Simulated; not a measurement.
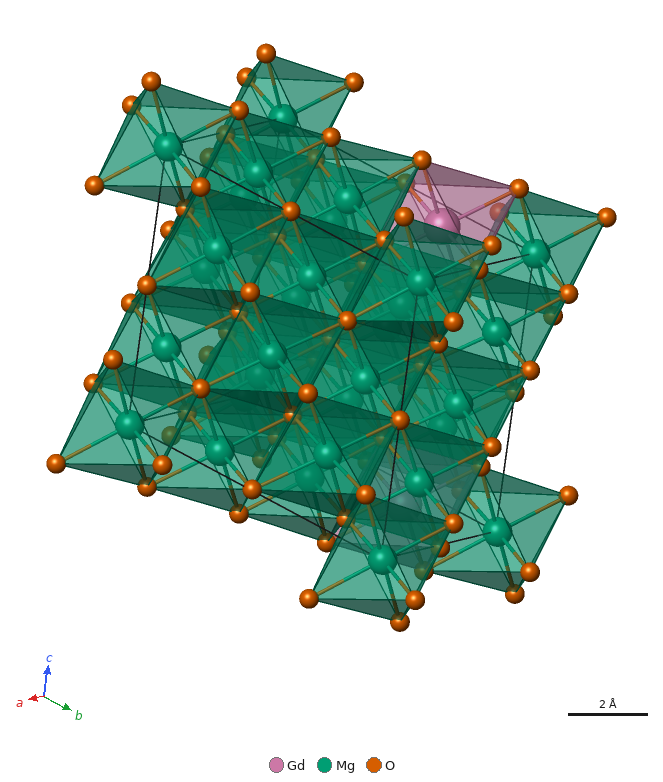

Fig. 1: The input geometry (polyhedral view of the cell of the calculation, seen slightly off an axis; polyhedra are completed across the faces of the cell). An atom can appear more than once, as a periodic image.

**Single-point calculation, with input and output: GdMg₁₅O₁₆ (part 1 of 2)**

The run: single-point calculation of GdMg₁₅O₁₆ (defect cell, 32 atoms in the cell). Method and program: DFT, PBEsol, plane waves, PAW, spin-polarised.

The structure derives from a Materials Project entry. Some settings of this run were made unusual or wrong on purpose.

### The program's output
```
Engine: dft, aarch64-unknown-linux-gnu
Pseudopotentials: kind: paw
Pseudopotential: Gd, paw, valence charge 18, recommended cutoff 420 eV (normal), Gd.paw
Pseudopotential: Mg, paw, valence charge 10, recommended cutoff 420 eV (normal), Mg.paw
Pseudopotential: O, paw, valence charge 6, recommended cutoff 420 eV (normal), O.paw
Functional definition: PBEsol
  exchange = pbesol_x
  correlation = pbesol_c
Crystal: 32 atoms, lattice volume = 299.335 Å³
Basis set: ecut = 420 eV, 5895 PW (Γ), exchange–correlation on 100×100×100 points (8 copies of the dense FFT grid, shifted against one another)
Bands: 168, of which v1, the nominal top of the filled ones, is band 132 counted from 1 (131 counted from 0)
Symmetry: 48 space group operations
Space group: Im-3m (ITA 229), of the structure as read, at distance tolerance 6.7e-5 Å
Magnetic group: BNS 229.140 (UNI 1642), of the structure as read, at distance tolerance 6.7e-5 Å
k-points: 2 of 8
Non-local potential: Gd, projectors of the file, l = 0: 3, l = 1: 2, l = 2: 2, l = 3: 3
Non-local potential: Mg, projectors of the file, l = 0: 3, l = 1: 2, l = 2: 1
Non-local potential: O, projectors of the file, l = 0: 2, l = 1: 2, l = 2: 1
PAW form: soft (Blöchl's): semilocal exchange-correlation on the pseudo side does not see the compensation charge
PAW frozen core: Gd, regenerated for the run's functional, and the local potential with it (the file was generated under x = pbe(κ = 0.804, μ = 0.2195149727645171), c = pbe(β = 0.06672455060314922))
PAW frozen core: Mg, regenerated for the run's functional, and the local potential with it (the file was generated under x = pbe(κ = 0.804, μ = 0.2195149727645171), c = pbe(β = 0.06672455060314922))
PAW frozen core: O, regenerated for the run's functional, and the local potential with it (the file was generated under x = pbe(κ = 0.804, μ = 0.2195149727645171), c = pbe(β = 0.06672455060314922))
PAW one-centre angular grid: Gd, 590 points (default); XC on 64 Gauss nodes
PAW one-centre angular grid: Mg, 110 points (default); XC on 64 Gauss nodes
PAW one-centre angular grid: O, 110 points (default); XC on 64 Gauss nodes
Initial density: superposition of atomic densities (chi_scale 0.1, normalization cell, long waves kept (reshape's long-wave potential 0.07 eV rms))
Starting moments: Σ|m| = 7 μB on 1 of 32 sites
Initial wavefunctions: pseudopotential atomic-orbital guess
Functional: x = pbesol(κ = 0.804, μ = 0.12345679012345678), c = pbesol(β = 0.046)
SCF iter   1: F=—  HF=-46945.670753 eV  |F-HF|=—  |Δ(HF+E_count)|=         —  Δρ=2.84e-1 (↑1.05e-1 ↓2.84e-1)  dr2=6.25e2  dr2_m=2.68e1  M=0.262 μB ∫|m|=0.926 μB  β_m=0.02  ethr=3.10e-3  ⟨swp⟩=6.0  Hψ=2859  notcnv=0  defer=6
Mixer restart at iter 1: flushing history
preconditioner: auto → Kerker (q_TF=auto, 2.672 Å⁻¹)  [metal: Δε(μ)=0.014 eV  Ē_g=15.002 eV  σ=0.020 eV  W_gap=0.35  n_scr=86 (ndim 8)  ℏωp=25.6 eV  f_vac=0.000  D(μ)=34.13/eV (n_scr^D=458)]
spin=Collinear: Kerker preconditioning applied to the charge; magnetization (m = ρ↑ − ρ↓) channel mixes plain (no charge-response kernel on spin).
SCF iter   2: F=—  HF=-46933.483131 eV  |F-HF|=—  |Δ(HF+E_count)|=    1.22e1  Δρ=1.90e-1 (↑9.76e-2 ↓1.90e-1)  dr2=3.43e2  dr2_m=9.13e0  M=1.526 μB ∫|m|=3.052 μB  β_m=0.03  ethr=3.10e-3  ⟨swp⟩=2.5  Hψ=993  notcnv=0  defer=98
Mixer restart at iter 2: flushing history
preconditioner: auto → Resta (q_TF=auto, 2.672 Å⁻¹)  ε∞=3.9  [insulator: Δε(μ)=0.060 eV  Ē_g=14.891 eV  σ=0.020 eV  W_gap=0.96  n_scr=86 (ndim 8)  ℏωp=25.6 eV  f_vac=0.000  D(μ)=4.71/eV (n_scr^D=18)  ε∞_Penn≈3.9]
spin=Collinear: Resta preconditioning applied to the charge; magnetization (m = ρ↑ − ρ↓) channel mixes plain (no charge-response kernel on spin).
SCF iter   3: F=—  HF=-46929.011089 eV  |F-HF|=—  |Δ(HF+E_count)|=    4.47e0  Δρ=8.64e-2 (↑8.64e-2 ↓6.13e-2)  dr2=2.56e1  dr2_m=1.07e1  M=6.000 μB ∫|m|=6.054 μB  β_m=0.70  ethr=3.10e-3  ⟨swp⟩=3.0  Hψ=980  notcnv=0  defer=104
Mixer restart at iter 3: flushing history
SCF iter   4: F=—  HF=-46926.203717 eV  |F-HF|=—  |Δ(HF+E_count)|=    2.81e0  Δρ=4.50e-2 (↑4.50e-2 ↓3.53e-2)  dr2=1.09e1  dr2_m=2.28e0  M=6.000 μB ∫|m|=6.073 μB  β_m=1.00  ethr=3.10e-3  ⟨swp⟩=2.8  Hψ=1200  notcnv=0  defer=113
SCF iter   5: F=—  HF=-46924.292159 eV  |F-HF|=—  |Δ(HF+E_count)|=    1.91e0  Δρ=5.01e-2 (↑1.54e-2 ↓5.01e-2)  dr2=4.84e0  dr2_m=2.38e0  M=7.471 μB ∫|m|=7.480 μB  β_m=0.61  ethr=3.10e-3  ⟨swp⟩=2.5  Hψ=1189  notcnv=0  defer=113
Mixer restart at iter 5: flushing history
SCF iter   6: F=—  HF=-46924.380193 eV  |F-HF|=—  |Δ(HF+E_count)|=   8.80e-2  Δρ=2.37e-2 (↑1.08e-2 ↓2.37e-2)  dr2=4.06e0  dr2_m=2.53e-1  M=6.000 μB ∫|m|=6.083 μB  β_m=0.14  ethr=1.83e-3  ⟨swp⟩=3.0  Hψ=986  notcnv=0  defer=108
Mixer restart at iter 6: flushing history
SCF iter   7: F=—  HF=-46924.612019 eV  |F-HF|=—  |Δ(HF+E_count)|=   2.32e-1  Δρ=3.18e-2 (↑8.55e-3 ↓3.18e-2)  dr2=3.29e0  dr2_m=6.09e-1  M=7.500 μB ∫|m|=7.511 μB  β_m=0.13  ethr=1.54e-3  ⟨swp⟩=2.5  Hψ=823  notcnv=0  defer=112
Mixer restart at iter 7: flushing history
SCF iter   8: F=—  HF=-46924.662815 eV  |F-HF|=—  |Δ(HF+E_count)|=   5.08e-2  Δρ=2.01e-2 (↑9.12e-3 ↓2.01e-2)  dr2=2.47e0  dr2_m=2.67e-1  M=6.002 μB ∫|m|=6.113 μB  β_m=0.03  ethr=1.24e-3  ⟨swp⟩=1.8  Hψ=790  notcnv=0  defer=108
Mixer restart at iter 8: flushing history
SCF iter   9: F=—  HF=-46924.753916 eV  |F-HF|=—  |Δ(HF+E_count)|=   9.11e-2  Δρ=2.12e-2 (↑8.17e-3 ↓2.12e-2)  dr2=1.57e0  dr2_m=2.23e-1  M=7.499 μB ∫|m|=7.503 μB  β_m=0.03  ethr=9.35e-4  ⟨swp⟩=1.5  Hψ=577  notcnv=0  defer=108
Mixer restart at iter 9: flushing history
SCF iter  10: F=—  HF=-46924.765697 eV  |F-HF|=—  |Δ(HF+E_count)|=   1.18e-2  Δρ=1.78e-2 (↑8.10e-3 ↓1.78e-2)  dr2=1.17e0  dr2_m=1.41e-1  M=7.441 μB ∫|m|=7.444 μB  β_m=1.00  ethr=5.96e-4  ⟨swp⟩=1.5  Hψ=788  notcnv=0  defer=108
SCF iter  11: F=—  HF=-46925.638723 eV  |F-HF|=—  |Δ(HF+E_count)|=   8.73e-1  Δρ=2.21e-2 (↑1.06e-2 ↓2.21e-2)  dr2=3.03e0  dr2_m=1.07e-1  M=7.500 μB ∫|m|=7.517 μB  β_m=1.00  ethr=4.41e-4  ⟨swp⟩=2.5  Hψ=854  notcnv=0  defer=108
SCF iter  12: F=—  HF=-46926.342720 eV  |F-HF|=—  |Δ(HF+E_count)|=   7.04e-1  Δρ=1.38e-2 (↑1.36e-2 ↓1.38e-2)  dr2=2.83e0  dr2_m=7.35e-5  M=7.500 μB ∫|m|=7.522 μB  β_m=1.00  ethr=4.41e-4  ⟨swp⟩=2.5  Hψ=1148  notcnv=0  defer=108
SCF iter  13: F=—  HF=-46926.538699 eV  |F-HF|=—  |Δ(HF+E_count)|=   1.96e-1  Δρ=1.22e-2 (↑1.14e-2 ↓1.22e-2)  dr2=2.18e0  dr2_m=4.69e-4  M=7.500 μB ∫|m|=7.519 μB  β_m=1.00  ethr=4.41e-4  ⟨swp⟩=2.2  Hψ=757  notcnv=0  defer=108
SCF iter  14: F=—  HF=-46926.595942 eV  |F-HF|=—  |Δ(HF+E_count)|=   5.72e-2  Δρ=1.07e-2 (↑1.02e-2 ↓1.07e-2)  dr2=1.73e0  dr2_m=2.09e-4  M=7.500 μB ∫|m|=7.515 μB  β_m=1.00  ethr=4.41e-4  ⟨swp⟩=2.2  Hψ=703  notcnv=0  defer=108
SCF iter  15: F=—  HF=-46926.518265 eV  |F-HF|=—  |Δ(HF+E_count)|=   7.77e-2  Δρ=8.93e-3 (↑8.34e-3 ↓8.93e-3)  dr2=1.17e0  dr2_m=2.91e-4  M=7.500 μB ∫|m|=7.511 μB  β_m=0.30  ethr=4.41e-4  ⟨swp⟩=2.2  Hψ=674  notcnv=0  defer=108
Mixer restart at iter 15: flushing history
spin-set hold released at iteration 15 (site moments contracting): the magnetisation degrees of freedom join the quasi-Newton model from the next iteration; the mixer history was flushed
SCF iter  16: F=—  HF=-46927.259800 eV  |F-HF|=—  |Δ(HF+E_count)|=   7.42e-1  Δρ=4.34e-2 (↑5.15e-3 ↓4.34e-2)  dr2=6.06e0  dr2_m=1.46e0  M=6.000 μB ∫|m|=6.095 μB  β_m=0.14  ethr=4.41e-4  ⟨swp⟩=3.0  Hψ=1016  notcnv=0  defer=108  recentre
SCF iter  17: F=—  HF=-46926.519580 eV  |F-HF|=—  |Δ(HF+E_count)|=   7.40e-1  Δρ=2.55e-2 (↑6.69e-3 ↓2.55e-2)  dr2=1.38e0  dr2_m=6.97e-1  M=6.492 μB ∫|m|=6.530 μB  β_m=0.05  ethr=4.41e-4  ⟨swp⟩=2.8  Hψ=1040  notcnv=0  defer=113
SCF iter  18: F=—  HF=-46926.559996 eV  |F-HF|=—  |Δ(HF+E_count)|=   4.04e-2  Δρ=1.05e-2 (↑7.24e-3 ↓1.05e-2)  dr2=1.23e0  dr2_m=7.75e-3  M=7.500 μB ∫|m|=7.510 μB  β_m=0.02  ethr=4.41e-4  ⟨swp⟩=1.8  Hψ=801  notcnv=0  defer=108
SCF iter  19: F=—  HF=-46926.559586 eV  |F-HF|=—  |Δ(HF+E_count)|=   4.10e-4  Δρ=1.11e-2 (↑6.45e-3 ↓1.11e-2)  dr2=1.19e0  dr2_m=1.51e-2  M=7.500 μB ∫|m|=7.509 μB  β_m=0.04  ethr=4.41e-4  ⟨swp⟩=1.0  Hψ=564  notcnv=0  defer=108
SCF iter  20: F=—  HF=-46926.564002 eV  |F-HF|=—  |Δ(HF+E_count)|=   4.42e-3  Δρ=4.02e-3 (↑4.02e-3 ↓2.44e-3)  dr2=1.55e-1  dr2_m=3.66e-3  M=7.500 μB ∫|m|=7.501 μB  β_m=0.11  ethr=4.41e-4  ⟨swp⟩=1.5  Hψ=577  notcnv=0  defer=108
SCF iter  21: F=—  HF=-46926.595508 eV  |F-HF|=—  |Δ(HF+E_count)|=   3.15e-2  Δρ=2.47e-2 (↑2.47e-3 ↓2.47e-2)  dr2=2.22e0  dr2_m=4.44e-1  M=6.233 μB ∫|m|=6.283 μB  β_m=0.12  ethr=5.86e-5  ⟨swp⟩=2.2  Hψ=727  notcnv=0  defer=108  recentre
SCF iter  22: F=—  HF=-46926.581746 eV  |F-HF|=—  |Δ(HF+E_count)|=   1.38e-2  Δρ=8.59e-4 (↑8.11e-4 ↓8.59e-4)  dr2=3.66e-3  dr2_m=1.35e-3  M=7.285 μB ∫|m|=7.287 μB  β_m=0.39  ethr=5.86e-5  ⟨swp⟩=1.5  Hψ=688  notcnv=0  defer=108
SCF iter  23: F=—  HF=-46926.583168 eV  |F-HF|=—  |Δ(HF+E_count)|=   1.42e-3  Δρ=5.22e-3 (↑1.22e-3 ↓5.22e-3)  dr2=1.05e-1  dr2_m=2.09e-2  M=7.458 μB ∫|m|=7.459 μB  β_m=0.39  ethr=1.39e-6  ⟨swp⟩=2.0  Hψ=1010  notcnv=0  defer=108
SCF iter  24: F=—  HF=-46926.584925 eV  |F-HF|=—  |Δ(HF+E_count)|=   1.76e-3  Δρ=6.19e-3 (↑1.23e-3 ↓6.19e-3)  dr2=1.48e-1  dr2_m=2.85e-2  M=7.494 μB ∫|m|=7.495 μB  β_m=0.25  ethr=1.39e-6  ⟨swp⟩=2.0  Hψ=582  notcnv=0  defer=108
SCF iter  25: F=—  HF=-46926.586599 eV  |F-HF|=—  |Δ(HF+E_count)|=   1.67e-3  Δρ=6.43e-3 (↑1.05e-3 ↓6.43e-3)  dr2=1.58e-1  dr2_m=3.00e-2  M=7.499 μB ∫|m|=7.500 μB  β_m=0.17  ethr=1.39e-6  ⟨swp⟩=1.0  Hψ=564  notcnv=0  defer=108
SCF iter  26: F=—  HF=-46926.584757 eV  |F-HF|=—  |Δ(HF+E_count)|=   1.84e-3  Δρ=5.65e-3 (↑6.87e-4 ↓5.65e-3)  dr2=1.22e-1  dr2_m=2.26e-2  M=7.481 μB ∫|m|=7.482 μB  β_m=0.16  ethr=1.39e-6  ⟨swp⟩=2.0  Hψ=593  notcnv=0  defer=108
SCF iter  27: F=—  HF=-46926.582944 eV  |F-HF|=—  |Δ(HF+E_count)|=   1.81e-3  Δρ=2.14e-3 (↑4.53e-4 ↓2.14e-3)  dr2=1.76e-2  dr2_m=3.39e-3  M=7.160 μB ∫|m|=7.167 μB  β_m=0.21  ethr=1.39e-6  ⟨swp⟩=2.0  Hψ=904  notcnv=0  defer=108
SCF iter  28: F=—  HF=-46926.582982 eV  |F-HF|=—  |Δ(HF+E_count)|=   3.79e-5  Δρ=1.38e-3 (↑1.38e-4 ↓1.38e-3)  dr2=7.32e-3  dr2_m=1.33e-3  M=7.306 μB ∫|m|=7.309 μB  β_m=0.18  ethr=1.39e-6  ⟨swp⟩=1.5  Hψ=631  notcnv=0  defer=108
SCF iter  29: F=—  HF=-46926.582930 eV  |F-HF|=—  |Δ(HF+E_count)|=   5.19e-5  Δρ=4.21e-4 (↑3.89e-5 ↓4.21e-4)  dr2=6.81e-4  dr2_m=1.27e-4  M=7.265 μB ∫|m|=7.269 μB  β_m=0.39  ethr=1.39e-6  ⟨swp⟩=1.0  Hψ=564  notcnv=0  defer=108
SCF iter  30: F=—  HF=-46926.582920 eV  |F-HF|=—  |Δ(HF+E_count)|=   9.89e-6  Δρ=1.90e-5 (↑1.48e-5 ↓1.90e-5)  dr2=1.86e-6  dr2_m=4.43e-7  M=7.247 μB ∫|m|=7.252 μB  β_m=0.61  ethr=2.58e-7  ⟨swp⟩=1.0  Hψ=564  notcnv=0  defer=108
SCF iter  31: F=—  HF=-46926.582656 eV  |F-HF|=—  |Δ(HF+E_count)|=   2.64e-4  Δρ=2.23e-4 (↑2.51e-5 ↓2.23e-4)  dr2=1.89e-4  dr2_m=3.60e-5  M=7.256 μB ∫|m|=7.260 μB  β_m=0.61  ethr=7.03e-10  ⟨swp⟩=2.0  Hψ=972  notcnv=0  defer=108
SCF iter  32: F=—  HF=-46926.582655 eV  |F-HF|=—  |Δ(HF+E_count)|=   1.24e-6  Δρ=7.14e-5 (↑8.84e-6 ↓7.14e-5)  dr2=1.93e-5  dr2_m=3.71e-6  M=7.250 μB ∫|m|=7.254 μB  β_m=0.80  ethr=7.03e-10  ⟨swp⟩=2.0  Hψ=942  notcnv=0  defer=108
SCF iter  33: F=—  HF=-46926.582655 eV  |F-HF|=—  |Δ(HF+E_count)|=   1.40e-7  Δρ=2.97e-5 (↑4.22e-6 ↓2.97e-5)  dr2=3.37e-6  dr2_m=6.21e-7  M=7.246 μB ∫|m|=7.250 μB  β_m=0.62  ethr=7.03e-10  ⟨swp⟩=1.5  Hψ=616  notcnv=0  defer=108
SCF iter  34: F=—  HF=-46926.582655 eV  |F-HF|=—  |Δ(HF+E_count)|=   1.41e-8  Δρ=1.89e-5 (↑2.21e-6 ↓1.89e-5)  dr2=1.42e-6  dr2_m=2.43e-7  M=7.248 μB ∫|m|=7.252 μB  β_m=0.49  ethr=7.03e-10  ⟨swp⟩=1.0  Hψ=564  notcnv=0  defer=108
SCF iter  35: F=—  HF=-46926.582655 eV  |F-HF|=—  |Δ(HF+E_count)|=   7.57e-9  Δρ=1.04e-5 (↑1.17e-6 ↓1.04e-5)  dr2=4.23e-7  dr2_m=7.38e-8  M=7.247 μB ∫|m|=7.251 μB  β_m=0.74  ethr=5.39e-10  ⟨swp⟩=1.0  Hψ=564  notcnv=0  defer=108
SCF iter  36: F=-46926.582654 eV  HF=-46926.582655 eV  |F-HF|=8.25e-8  |Δ(HF+E_count)|=   2.80e-9  Δρ=4.40e-6 (↑5.06e-7 ↓4.40e-6)  dr2=7.77e-8  dr2_m=1.30e-8  M=7.247 μB ∫|m|=7.251 μB  ethr=3.79e-11  ⟨swp⟩=10.8  Hψ=3105  notcnv=0
SCF 1 converged in 36 iterations: F = -46926.582654 eV  dr2 = 7.77e-8
  greatest PAW one-centre occupation: 1.001 electrons in one spin orbital (limit 2), on the Gd atom at site 0 (counted from 0), in its partial waves of l = 0
```

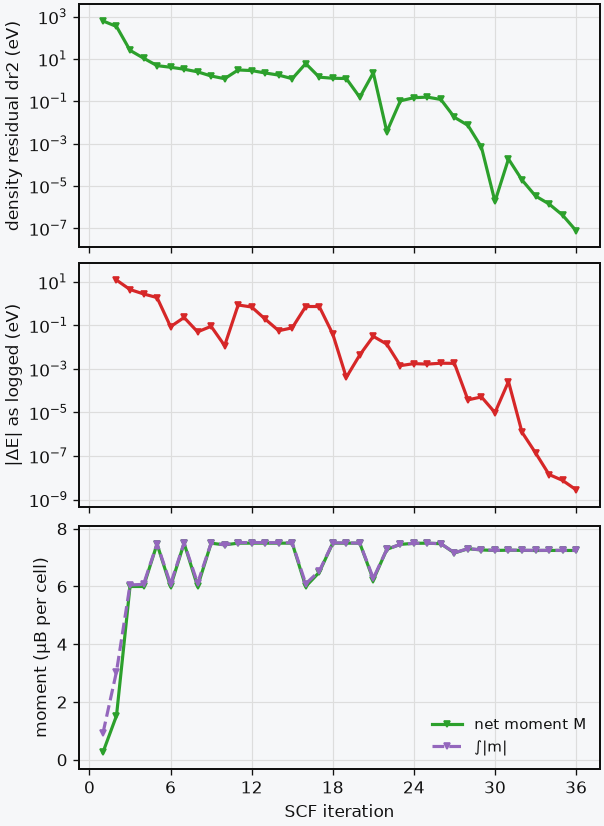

Fig. 2: Convergence of the self-consistent field: density residual dr2, size of the energy change and magnetic moment against the SCF iteration. The residual falls unevenly and jumps up by a factor of two or more 5 times on the way down. The net moment goes from 0.3 to 7.2 μB per cell.

```
SCF converged after 36 iterations
Magnetization: 7.2470 μB (135.6235 up, 128.3765 down)
Absolute magnetization: 7.2514 μB (∫|ρ↑−ρ↓|, with the PAW one-centre terms)
Spin contamination: 0.0251 ħ² per cell (⟨S²⟩ above its minimum at these occupations)
Per-site moments (μB) at R_I (Å): [(6.385427174385981, 0.9195501687027606), (0.006177137656223644, 0.8517562217638788), (0.006177137656223322, 0.8517562217638786), (0.002583575817686527, 0.8187439723284892), (0.006177137656223213, 0.8517562217638786), (0.006177137656222938, 0.8517562217638784), (0.00617713765622346, 0.8517562217638788), (0.0025835758176860515, 0.818743972328489), (0.006177137656223242, 0.8517562217638788), (0.006177137656223453, 0.8517562217638786), (0.006177137656223487, 0.8517562217638788), (0.0025835758176863547, 0.8187439723284894), (0.0061771376562232295, 0.8517562217638786), (0.006177137656223369, 0.8517562217638786), (0.0061771376562233, 0.8517562217638788), (0.006177137656223006, 0.8517562217638786), (0.011046920195675342, 0.8187439723284894), (0.011046920195675679, 0.818743972328489), (0.010291599614210833, 0.8517562217638786), (0.010291599614210941, 0.8517562217638786), (0.014115950954720012, 0.8695022654350578), (0.01029159961421066, 0.8517562217638784), (0.01029159961421075, 0.8517562217638786), (0.01029159961421079, 0.8517562217638788), (0.011046920195675783, 0.8187439723284893), (0.01411595095471939, 0.8695022654350582), (0.011046920195674874, 0.8187439723284895), (0.01104692019567549, 0.8187439723284894), (0.010291599614211139, 0.8517562217638786), (0.014115950954718038, 0.8695022654350582), (0.011046920195675226, 0.8187439723284892), (0.01411595095471981, 0.8695022654350582)]
Free energy (F): -46926.582654 eV
Harris-Foulkes:  -46926.582655 eV  (|F-HF|=8.25e-8)
Internal energy: -46926.575780 eV  (E = F + TS)
E sigma→0 (E₀):  -46926.579217 eV
Entropy (-TS):   -0.006875 eV (-0.215 meV/atom)
Fermi energy:    14.792755 eV
--- Per-component energies (eV) ---
  E_band       = -4145.406516
  E_kinetic    = 4426.429893
  E_local      = -25648.452392  (includes V_loc(G=0)·N_el)
  E_nonlocal   = 2513.506439
  E_hartree    = 8998.932693
  E_xc         = -1870.986981
  E_vxc        = -2364.895322  (∫ρ·V_xc dr)
  E_paw        = -13003.174450  (= ΣΔE_a)
  E_vpaw       = -1069.912062  (= ΣTr[D̂ρ^β])
  E_aug_tail   = 0.040083  (compensation charges beyond the density's cutoff)
  E_ewald      = -22344.979777
  E_core_change = 2.108711  (= ΣΔE_core)
  E_smearing   = -0.006875  (= −TS)
  E_closure    = 0.000000  (closes the sum)
  Σ components = -46926.582654   (vs F -46926.582654, Δ=0.00e0)
```

The run behind this (32 atoms in its input) needed 7.3 s (wall time) on 8 threads of Arm Neoverse V1, with a peak memory of 1.1 GiB. Command: `dft run input.yaml --threads 8 --pin off --max-ram 16384MiB --backend cpu --events-out ev --progress --plain --runs-dir out`. The host was shared, so the time is rough. The program was a development build.
